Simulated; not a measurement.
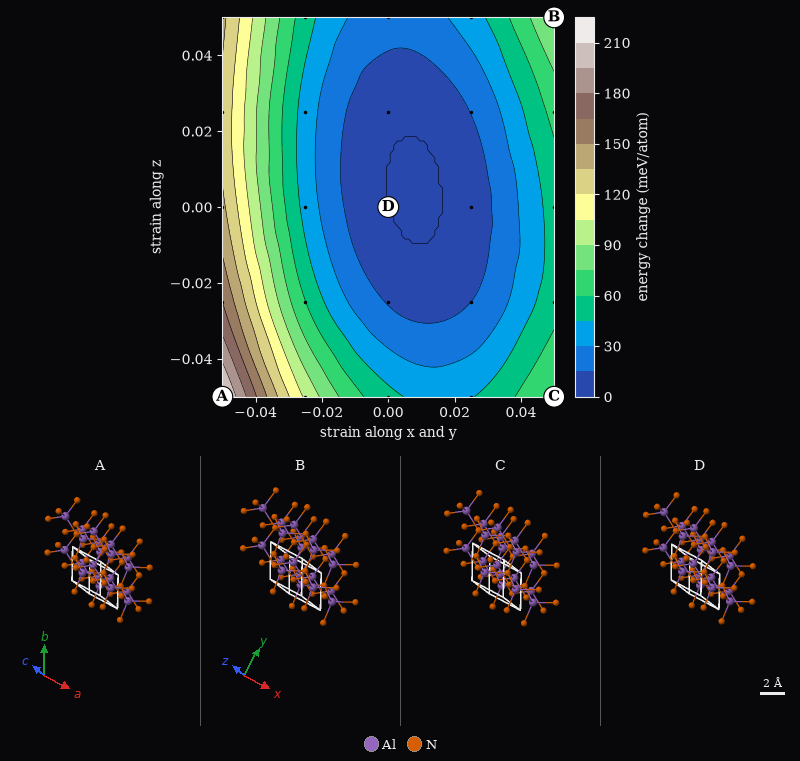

A scan of crystalline AlN (P6_3mc): the cell is strained equally along x and y and separately along z, with the atoms kept at their fractional coordinates. x, y and z are the Cartesian axes of the input. The map is interpolated between the computed points (dots). The lettered frames are marked on it. A ball-and-stick model of the cell of the calculation, repeated 2 × 2 × 2 with one cell outlined, seen along the c axis, with a slight tilt.

Computed with an electronic-structure code, DFT PBE, scalar-relativistic, plane waves, PAW. (plane-wave cutoff 420 eV; k-point mesh 9 × 9 × 6; occupations gaussian; smearing width 0.05 eV; no spin polarisation). Energies (free energies at the smearing named) are counted from the cell as listed in its source, which wasn't relaxed.

**Where is the lowest point of the map, and what else does it tell?**

In pairs of (strain along x and y; strain along z): the lowest computed point lies at (0.000, 0.000) (0.0 meV/atom), the highest at (−0.050, −0.050) (214.4 meV/atom). The valley is tilted: raising the in-plane strain is made harder by raising the strain along z. Over the ranges scanned the energy rises more along the first axis, the in-plane strain. The pressure runs from −19.0 GPa at (0.050, 0.050) to 47.1 GPa at (−0.050, −0.050). The frames lie at A (−0.050, −0.050): 214.4 meV/atom, B (0.050, 0.050): 91.8 meV/atom, C (0.050, −0.050): 77.6 meV/atom, D (0.000, 0.000): 0.0 meV/atom.

Timing: 25 of the runs behind this (PBE single point; inputs of 4 atoms) needed 2 to 3.7 s of wall time each (median 2.2 s), on one thread of Arm Neoverse V2 (where recorded). Launch command of the longest: `dft run input.yaml --threads 1 --pin off --max-ram 2560MiB --backend cpu --events-out ev --progress --plain --runs-dir out`. Some hosts were shared, so the times are rough. The program was a development build.
